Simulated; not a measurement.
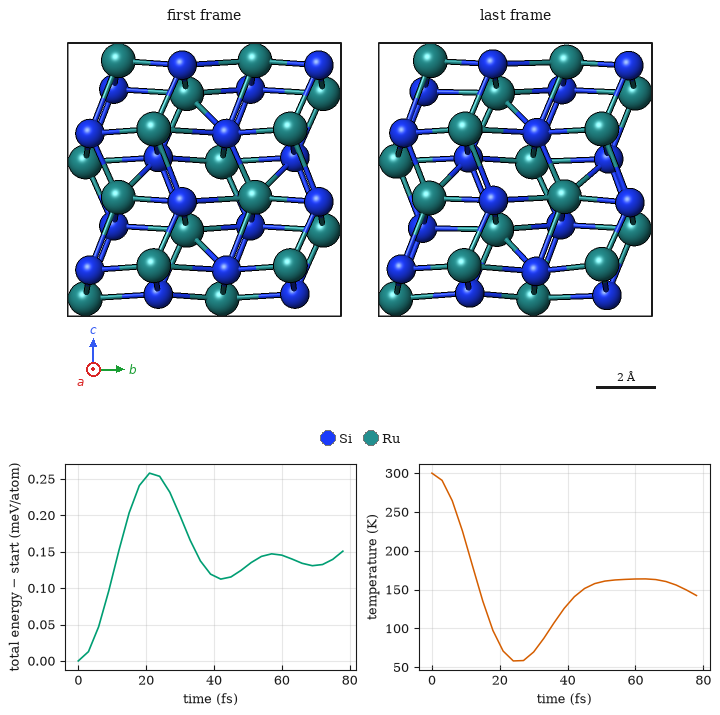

Molecular dynamics of a 32-atom cell of SiRu (built on the database structure type), of which 78 fs are on record. The picture is a ball-and-stick view of the simulation cell, seen along the a axis. Bonds to atoms that aren't drawn are left out.

Computed with DFT, r2SCAN, plane waves, PAW. Settings: plane-wave cutoff 500 eV; k-point mesh 4 × 2 × 2; Fermi-Dirac smearing 0.026 eV; constant energy (NVE); velocities drawn for 300 K; time step 3 fs.

**How well is the energy conserved, and can the run be trusted?**

The total energy stays between 0 and 0.26 meV per atom of its start. A straight-line fit has a slope that amounts to +0.023 meV per atom over 78 fs (0.1 % of the mean kinetic energy), and the ripple about it is 0.8 % of the kinetic energy's fluctuation. With a drift under 2 % and a ripple under 7 %, the integration is accurate. The run was cut off by its time limit after 26 steps. The mean temperature in the second half is 154 K (standard deviation 11 K). The first frame carries almost no forces, so kinetic energy first flows into potential energy: the temperature drops from 300 to 58 K within 24 fs, and without a thermostat its mean stays below the start. The potential energy in the second half lies on average 18.4 meV per atom above the first frame.

Run time: the r2SCAN dynamics run behind this (32 atoms in its input) was stopped at its time limit after 7.6 min of wall time on 4 threads of Intel Xeon Platinum 8488C (Sapphire Rapids), with a peak memory of 3.4 GiB. The command was `dft run input.yaml --threads 4 --pin off --max-ram 5529MiB --backend cpu --events-out ev --progress --plain --runs-dir out`. The host was shared, and the program was a development build.
